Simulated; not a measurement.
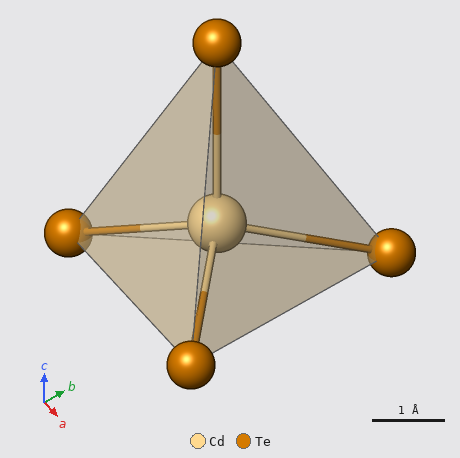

Coordination of Cd in CdTe (P6_3mc). Continuous shape measures are computed against ideal polyhedra (0 is ideal; above about 3 the distortion is strong). Source: the end point of a relaxation with the program, DFT PBEsol, scalar-relativistic, plane waves, PAW.

**What geometry does the central atom have?**

CdTe4: an essentially ideal tetrahedron (coordination number 4, S = 0.00; next best see-saw, S = 9.7).

**Does the central atom sit at the centroid of its ligands?**

Yes, to within 0.01 Å; the site symmetry is 3m.

**How long are the bonds?**

4 × Cd–Te 2.81 Å. The next neighbour, not counted, lies at 4.58 Å.

Time and hardware: a run of the PBEsol cell relaxation behind this (4 atoms in its input) needed 16 s on 4 threads of AMD EPYC 9R45 (Zen 5), with a peak memory of 0.76 GiB. The host was shared, and the program was a development build.
